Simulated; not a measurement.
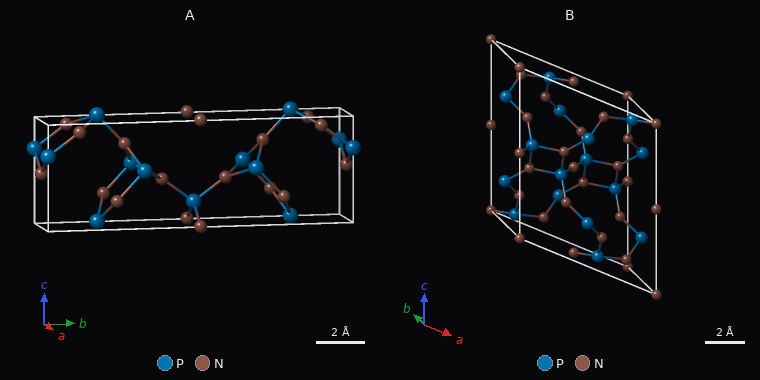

Two structures of P₃N₅, each relaxed to rest (conventional cells in solid outline, small ones repeated, not to one scale). Method: DFT PBE, scalar-relativistic, plane waves, PAW, without spin polarisation.

What structure does each panel show?

A: 16 atoms a cell on a body-centred orthorhombic lattice, Imm2. B: 32 atoms a cell on a base-centred monoclinic lattice, C2/c.

Compare their energies: which is lower?

B is lower, by 93 meV/atom at this level of theory (energies at zero smearing). Volumes: A 9.7, B 12.6 Å³/atom.

Of two timed runs behind this (PBE cell relaxation), the shorter took 1.7 min of wall time and the longer 4.1 min, on one thread of Arm Neoverse V1 or Intel Xeon 6975P-C (Granite Rapids). Shared hosts; development build.
